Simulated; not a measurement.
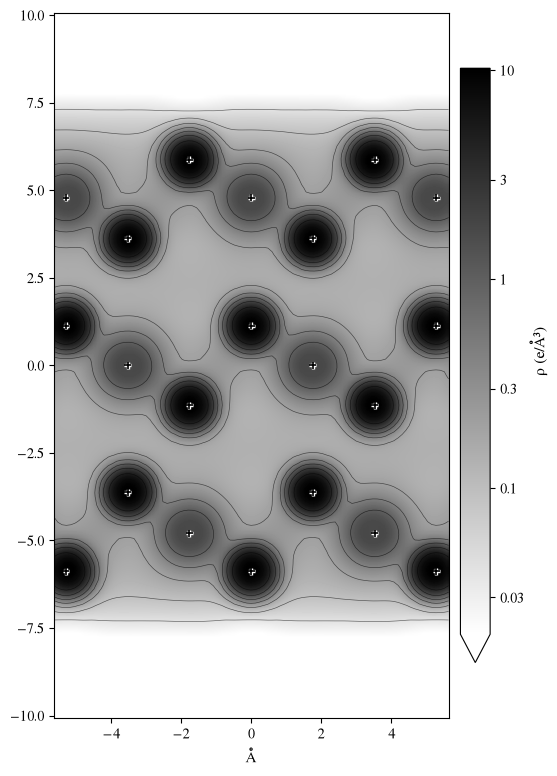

The valence electron density on a plane through atoms (crosses mark nuclei in the plane).

All numbers below come from an electronic-structure code, DFT PBEsol, scalar-relativistic, plane waves, PAW.

Candidates:
A. Si (slab), a = 3.85 Å, b = 3.85 Å, c = 25.35 Å, α = 90.00°, β = 90.00°, γ = 120.00°. Not relaxed (largest force component 0.7 eV/Å).
B. Ti2C (slab), a = 3.05 Å, b = 3.05 Å, c = 26.81 Å, α = 90.00°, β = 90.00°, γ = 120.00°. Computed without spin polarisation.

> Which candidate gave the map?

Candidate B: Ti2C on the (110) plane of the calculation cell, a cut from vacuum to vacuum, which holds Ti and C. Ti–C (2.07 Å): ρ at the midpoint is about 0.61 e/Å³. Ti–Ti (2.86 Å): ρ at the midpoint is about 0.25 e/Å³.

Time and hardware: of two timed runs behind this, the shorter took 9.9 s of wall time and the longer 66 s, on one thread of Intel Xeon 6975P-C (Granite Rapids) or Intel Xeon Platinum 8488C (Sapphire Rapids). Shared hosts; development build.
